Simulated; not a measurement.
System: LiWN$_{2}$.

Space group R3m; not relaxed (largest force 0.8 eV/Å); the calculation finds a residual pressure of about −13 GPa at this fixed cell. The cell comes from a database of computed structures, not from a measurement.

The calculation's input:

```
crystal:
  lattice:
    - [-1.4804461043, 2.5642078705, 0.0]
    - [-2.9608922086, 0.0, 0.0]
    - [-1.4804461043, 0.8547359568, 5.403350922]
  atoms:
    - { symbol: Li, position: [0.829095, 0.829095, 0.512715] }
    - { symbol: W, position: [0.003314, 0.003314, 0.990058] }
    - { symbol: "N", position: [0.596076, 0.596076, 0.211772] }
    - { symbol: "N", position: [0.411516, 0.411516, 0.765452] }
basis:
  ecutwfc: 420
  fft_grid_basis: typed
kpoints:
  mp_grid: { grid: [12, 12, 12] }
hamiltonian:
  xc: lda
  pseudopotentials: { kind: paw }
scf:
  occupations: { method: gaussian, width: 0.05 }
output:
  forces: true
  stress: true
  eigenvalues: true
  bader: true
  write_density: true
  volumetric_format: npy
  elf: true
```

Command:

```sh
dft run input.yaml --threads 1 --pin off --max-ram 2560MiB --backend cpu --events-out ev --progress --plain --runs-dir out
```

The picture shows the conventional cell (a = 2.96 Å, b = 2.96 Å, c = 16.21 Å, α = 90.00°, β = 90.00°, γ = 120.00°).

All numbers below come from an electronic-structure code, DFT LDA, scalar-relativistic, plane waves, PAW.

### How does the converged density differ from a superposition of free atoms?

N–W (2.09 Å): Δρ is +0.06 e/Å³ at the midpoint (close to a masked core, so read it with care). Li–N (2.19 Å): Δρ is +0.03 e/Å³ at the midpoint. Li–W (2.82 Å): Δρ is −0.03 e/Å³ at the midpoint. Li–Li (2.96 Å): Δρ is −0.02 e/Å³ at the midpoint. Over the whole cell, outside the masked cores, the largest gain lies at the edge of the masked core of N, and the largest loss lies at the edge of the masked core of W. In all about 0.22 e an atom is rearranged against the free atoms. Bader charges: Li +0.88, W +2.06 and N −1.51 to −1.44 e.

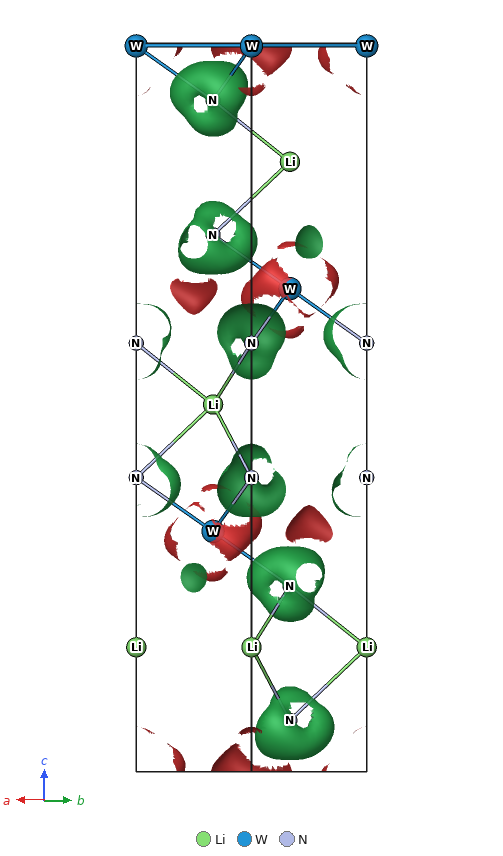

Computed deformation density: green surfaces at +0.08 and red ones at −0.08 e/Å³, in the conventional cell seen along [110] (the regions close to the nuclei are left out).

Cores are masked to 0.8 Å (Li), 1.0 Å (W) and 0.6 Å (N).

In a PAW calculation such maps are meaningful between the atoms, not at the nuclei.

Cost of the run: 81 s on 1 thread of Arm Neoverse N1, with other jobs on the host, peak memory 0.42 GiB.
